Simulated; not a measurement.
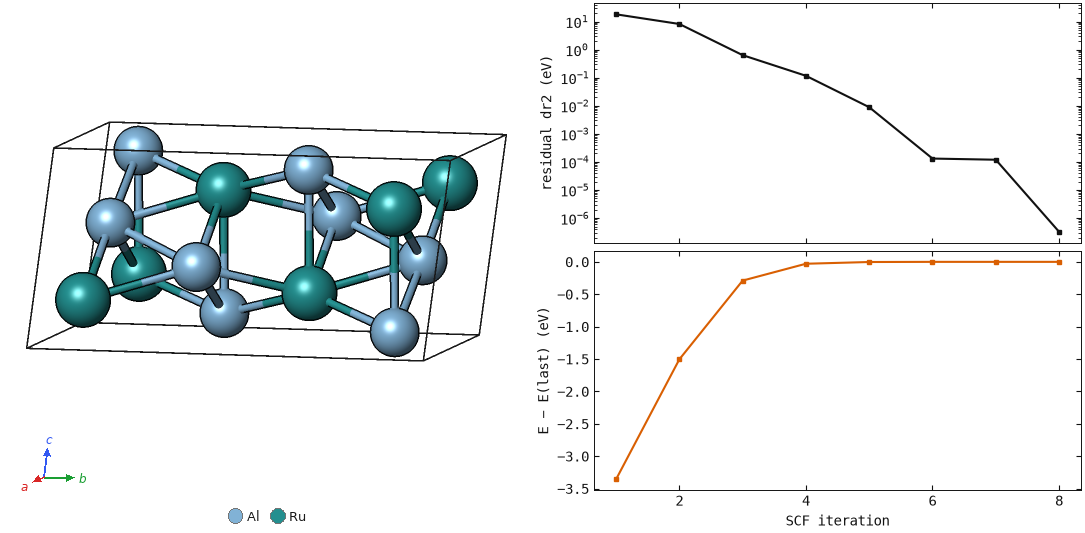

Beside the plot: the structure in its conventional cell.

The plot shows the SCF iterations of a calculation: density residual dr2, Harris–Foulkes energy less its last value.

Al₂Ru (6 atoms in the cell), run with an electronic-structure code.

```
crystal:
  lattice:
    - [0.0348887314, 4.0468354019, 4.385079349]
    - [2.3626917426, 0.0205655998, 4.385079349]
    - [2.397580474, 4.0674010017, 0.0]
  atoms:
    - { symbol: Al, position: [0.0804684108, 0.4203898657, 0.0767168913] }
    - { symbol: Al, position: [0.4203898657, 0.0804684108, 0.4224248322] }
    - { symbol: Al, position: [0.1695315892, 0.8296101343, 0.1732831087] }
    - { symbol: Al, position: [0.8296101343, 0.1695315892, 0.8275751678] }
    - { symbol: Ru, position: [0.7497739425, 0.7497739425, 0.7502260575] }
    - { symbol: Ru, position: [0.5002260575, 0.5002260575, 0.4997739425] }
basis:
  ecutwfc: 420
kpoints:
  mp_grid: { grid: [10, 10, 10] }
hamiltonian:
  xc: pbesol
  pseudopotentials: { kind: paw_fr }
scf:
  occupations: { method: gaussian, width: 0.01 }
output:
  forces: true
  eigenvalues: true
  stress: true
magnetization:
  noncollinear: true
  spin_orbit: true
```

Command:
```bash
dft run input.yaml --threads 1 --pin off --max-ram 2560MiB --backend cpu --events-out ev --progress --plain --runs-dir out
```

Was self-consistency reached?

Answer. It did not finish: the time limit cut it off after 8 iterations. The residual goes from 18 at the first step to 3 × 10⁻⁷ at the last.

Run time: the run behind this (6 atoms in its input) was stopped at its time limit after 2.4 min of wall time on one thread of Arm Neoverse V2, with a peak memory of 1.7 GiB. The host was shared, and the program was a development build.
